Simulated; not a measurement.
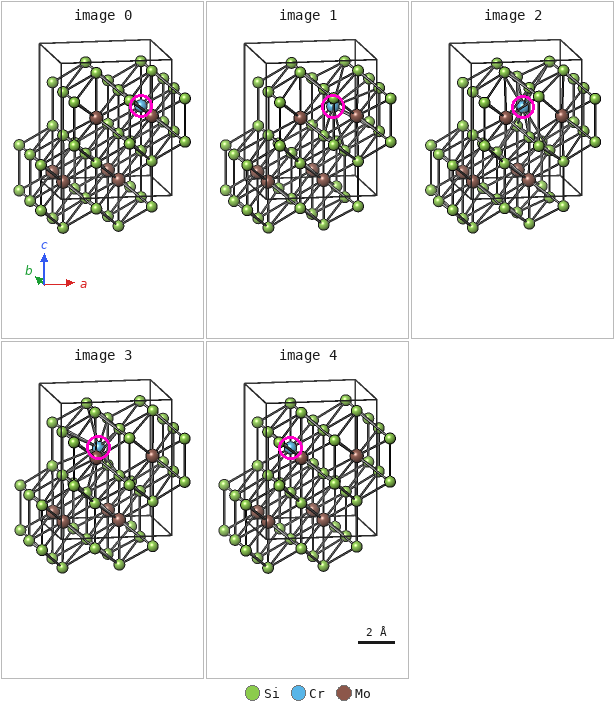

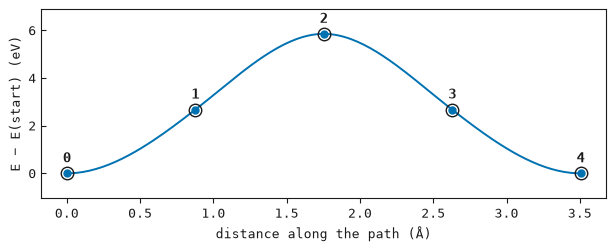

NEB run on a defect cell of composition CrSi16Mo6 (23 atoms in the cell). Images are numbered from 0 (start) to 4 (end). The picture is a ball-and-stick view of the simulation cell (origin moved), seen slightly off an axis. The moving atom is ringed, with any periodic copies. Bonds to atoms that aren't drawn are left out.

All numbers below come from DFT PBE, scalar-relativistic, plane waves, PAW. Settings: plane-wave cutoff 420 eV; k-point mesh 4 × 4 × 3; Gaussian smearing 0.1 eV; 3 movable images; climbing image.

> Describe the mechanism and the energy profile.

The two ends have the same energy, and the highest point, image 2, lies 5.86 eV above the start. The Cr atom travels furthest, 3.22 Å from end to end, along −a, on a straight line. At the highest image its nearest neighbour (Si) is 2.31 Å away, against 2.57 Å at the start, and the surrounding atoms stand up to 0.31 Å off the mean of their end positions. The band converged in 5 iterations, with a climbing image at the top.

Limits of the set-up: the periodic images lie only 6.4 Å apart, so the values are limited by the cell's size; an element that often carries a moment was run without spin polarisation.

The run took 4.9 min on 4 threads of Intel(R) Xeon(R) 6975P-C (Granite Rapids) (shared host), peak memory 2.9 GiB.
